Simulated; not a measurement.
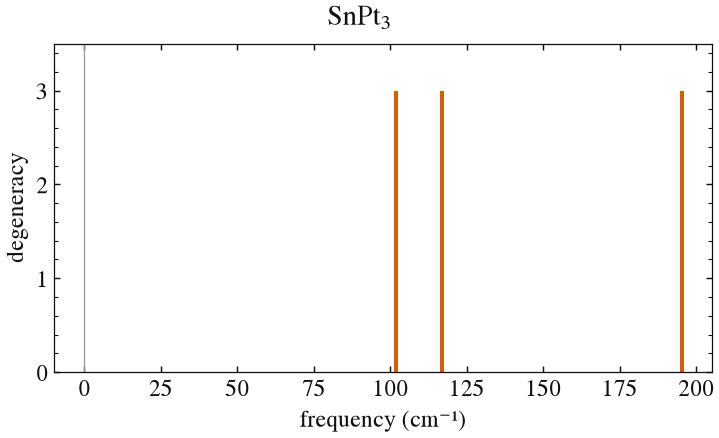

The plot gives the computed zone-centre optical phonon frequencies (the three acoustic modes are left out) for SnPt₃, space group Pm-3m (No. 221).

The given structure:
```xyz
4
Lattice="3.9406 0.0000 0.0000 0.0000 3.9406 0.0000 0.0000 0.0000 3.9406" Properties=species:S:1:pos:R:3 pbc="T T T"
Sn    0.0000    0.0000    0.0000
Pt    0.0000    1.9703    1.9703
Pt    1.9703    0.0000    1.9703
Pt    1.9703    1.9703    0.0000
```

Calculation: harmonic phonon frequencies at the zone centre with atoms at rest in the given cell, without the long-range term of polar modes, the three translations left out, imaginary frequencies are negative; plane waves with PAW datasets, Γ-centred k mesh. Level: LDA, no spin polarisation.

```tsv
setting	value
wave cutoff	420 eV
k mesh	10×10×10
occupations	Fermi–Dirac
smearing width	0.15 eV
pressure	8 GPa
phonon method	linear response
```

This calculation gives: highest mode 195.3 cm⁻¹ and lowest optical mode 101.8 cm⁻¹.

Now the cell is expanded by 5.1 % in volume, to 16.08 Å³/atom. What happens?

The highest mode falls from 195.3 to 169.8 cm⁻¹ (−13 %) and the lowest optical mode falls from 101.8 to 84.7 cm⁻¹ (−17 %). The shift of the highest mode amounts to a Grüneisen parameter of 2.80.

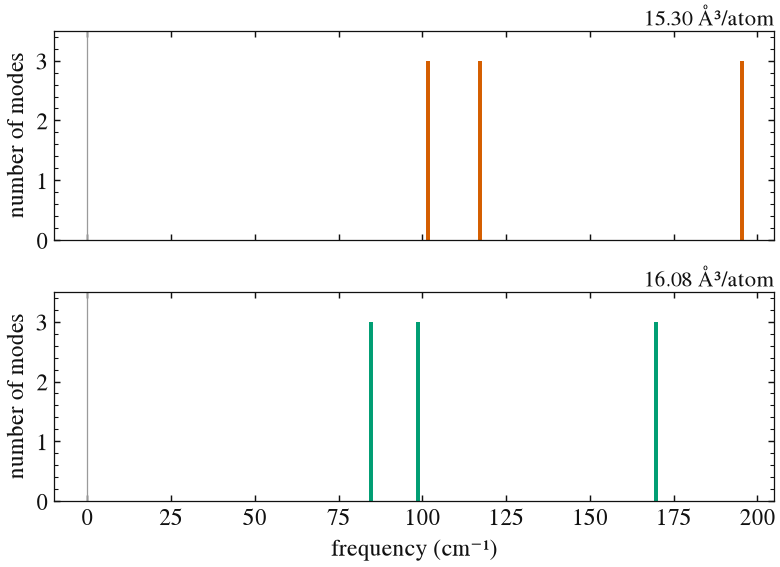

The two results together.

For both, limits of the calculation: metal sensitive to the k mesh.

Of two timed runs behind this (LDA phonon), the shorter needed 4.4 min of wall time and the longer 4.6 min, on one thread of Arm Neoverse V1. Launch command: `dft run input.yaml --threads 1 --pin off --max-ram 3072MiB --backend cpu --events-out ev --progress --plain --runs-dir out`. The hosts were shared, so the times are rough. The program was a development build.
